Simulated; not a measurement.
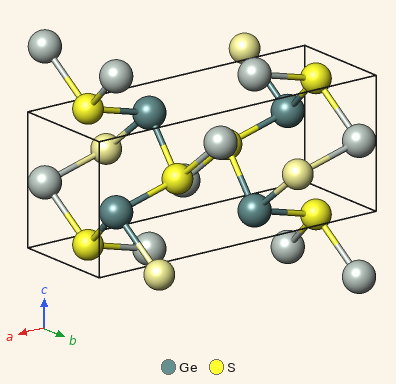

Drawn in the ball-and-stick manner and seen from a general direction. The parallelepiped is the conventional unit cell. The bonded neighbours beyond the faces are included, in fainter colours. Cell: a = 10.774 Å, b = 3.668 Å, c = 4.451 Å, α = 90.00°, β = 90.00°, γ = 90.00°.

Caption:

- It has the composition GeS.
- It takes space group Pnma (No. 62) on a primitive orthorhombic lattice.
- Content of the cell: 4 Ge, 4 S (Z = 4).
- The coordination shell of Ge holds three S in a trigonal pyramidal arrangement at about 2.5 Å. S is linked to three Ge in a trigonal pyramidal arrangement at about 2.5 Å.
- The bonds build GeS layers parallel to (100).

Provenance: a structure as deposited in the Crystallography Open Database. Earlier steps of the study may have refined or changed the cell and positions. It was run through an electronic-structure code as a DFT input.

Run time: the r2SCAN single point behind this (8 atoms in its input) took 1.9 min of wall time on one thread of AMD EPYC 9R45 (Zen 5), with a peak memory of 1.7 GiB. The host was shared with other jobs. The program was a development build.
